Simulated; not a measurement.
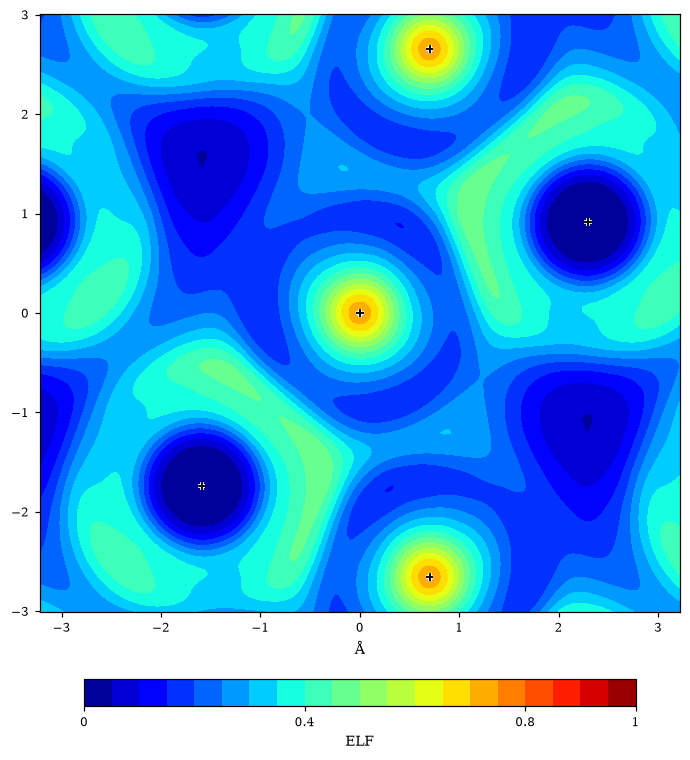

The electron localisation function on a plane through atoms (crosses mark nuclei in the plane).

All numbers below come from an electronic-structure code, DFT PBEsol, scalar-relativistic, plane waves, PAW.

Candidates:
A. Co2NiSe4, a = 11.89 Å, b = 3.57 Å, c = 6.11 Å, α = 90.00°, β = 119.67°, γ = 90.00°. Space group C2/m; a structure from a database of computed crystals, not necessarily the ambient phase; changed on purpose from its base cell (volume × 1.03, shape and atoms relaxed); computed pressure about −3 GPa in this cell; computed without spin polarisation.
B. NiGe, a = 3.44 Å, b = 5.74 Å, c = 5.31 Å, α = 90.00°, β = 90.00°, γ = 90.00°. Space group Pmc2₁; changed on purpose from its base cell (all Ni atoms moved -0.050 Å, as atom 1 along Cartesian [1 0 0]); not relaxed (largest force 0.4 eV/Å); computed without spin polarisation.
C. Te3As2, a = 14.14 Å, b = 4.03 Å, c = 9.74 Å, α = 90.00°, β = 96.13°, γ = 90.00°. Space group C2/m.

Which candidate gave the map?

Candidate B: NiGe on the (100) plane of the conventional cell, which holds Ni and Ge. Ni–Ge (2.36 Å): the ELF is about 0.40 at the midpoint. Ni–Ge (2.47 Å): the ELF is about 0.40 at the midpoint.

Wall times, where recorded: PBEsol single point (8 atoms), 28 s; PBEsol fixed-volume relaxation (7 atoms), 95 s. They ran on 2 threads of AMD EPYC 9R45 (Zen 5). Each time covers all that its run computed. The hosts were shared, so the times are rough. The program was a development build.
